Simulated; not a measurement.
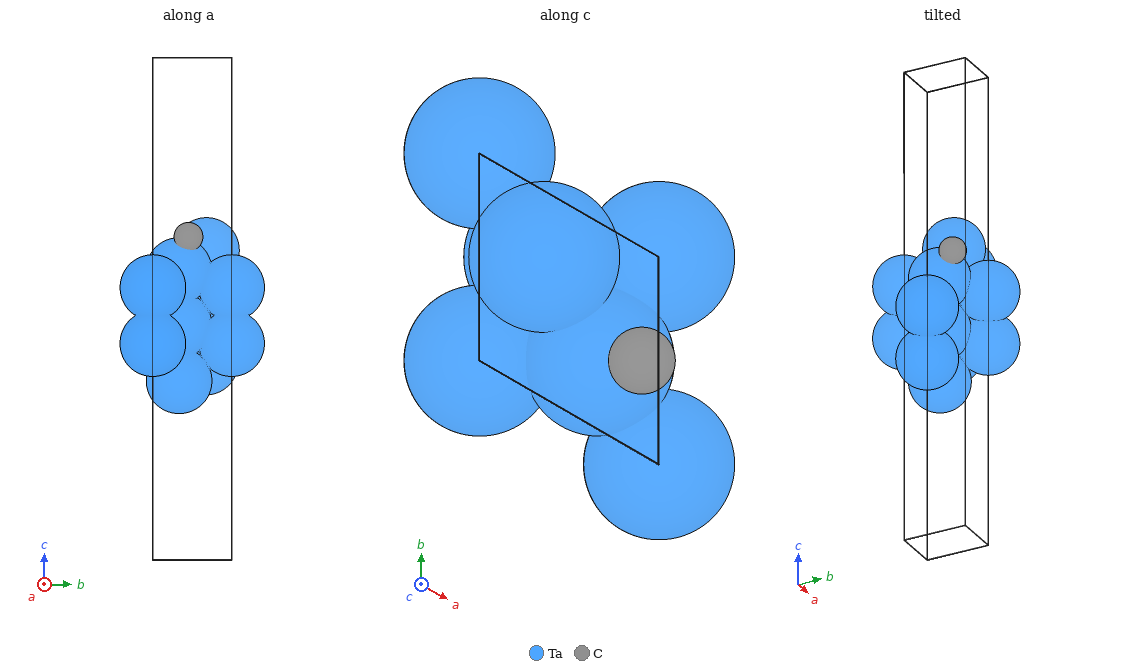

We look at a space-filling model of the crystal along the a axis, along the c axis and slightly off an axis. The wireframe shows the simulation cell.

Explain the picture.

The stoichiometry is Ta₈C. Atoms per cell: 9 (8 Ta, 1 C). C is linked to two Ta in a bent arrangement. Some metal-metal contacts may not be counted.

The structure was taken from a structure based on an entry of the Crystallography Open Database, from which, or from its relaxed cell, a slab was cut and an adsorbate added. The atoms were relaxed in a fixed cell with the program, DFT PBEsol, scalar-relativistic, plane waves, PAW, but for four held in place.

Some atoms or directions were held in place while the rest relaxed, and force components of up to 2.3 eV/Å remain.

Cost: the PBEsol relaxation behind this (9 atoms in its input) took 1.7 min of wall time on 2 threads of Intel Xeon 6975P-C (Granite Rapids), with a peak memory of 0.95 GiB. The host was shared with other jobs. The program was a development build.
